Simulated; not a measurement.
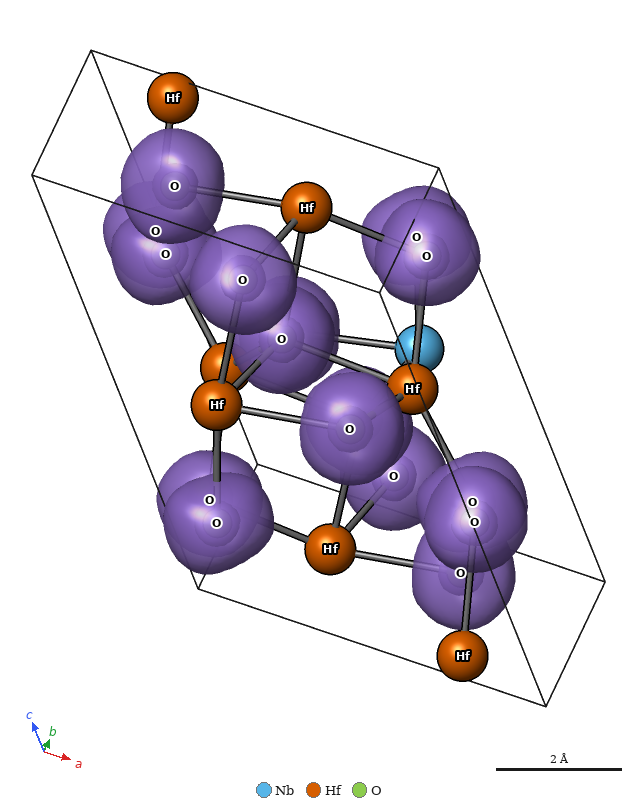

Figure. Hf7NbO16 (cell charge +1, with a compensating background) (cell with a defect). Isosurface of the ELF at 0.7 (purple), seen at an oblique angle. Core shells and regions of very low density are left out. Sticks mark near contacts.

Computed with DFT PBE, scalar-relativistic, plane waves, PAW.

**Describe the localisation domains.**

The ELF exceeds this value in 16 regions wrapped around O (the valence shell of each), counted in one cell of 24 atoms. Regions shared between cells count once.

Values along some short contacts:
Nb–O (1.92 Å): the ELF peaks at about 0.80 in the valence shell of O, 0.6 Å from its nucleus, and drops to about 0.30 between the two atoms (no localised pair shows between them). Hf–O (2.04 Å): the ELF peaks at about 0.85 in the valence shell of O, 0.6 Å from its nucleus, and drops to about 0.20 between the two atoms (no localised pair shows between them).

**Does the calculation make it a metal, or give it a gap?**

It is gapped, with a Kohn–Sham gap of 3.1 eV at the computed k-points, an upper bound to the gap of this method.

Run time: the PBE relaxation behind this (24 atoms in its input) took 47 s of wall time on 8 threads of Arm Neoverse V1, with a peak memory of 1.3 GiB. Launch command: `dft run input.yaml --threads 8 --pin off --max-ram 16384MiB --backend cpu --events-out ev --progress --plain --runs-dir out`. The host was shared with other jobs. The program was a development build.
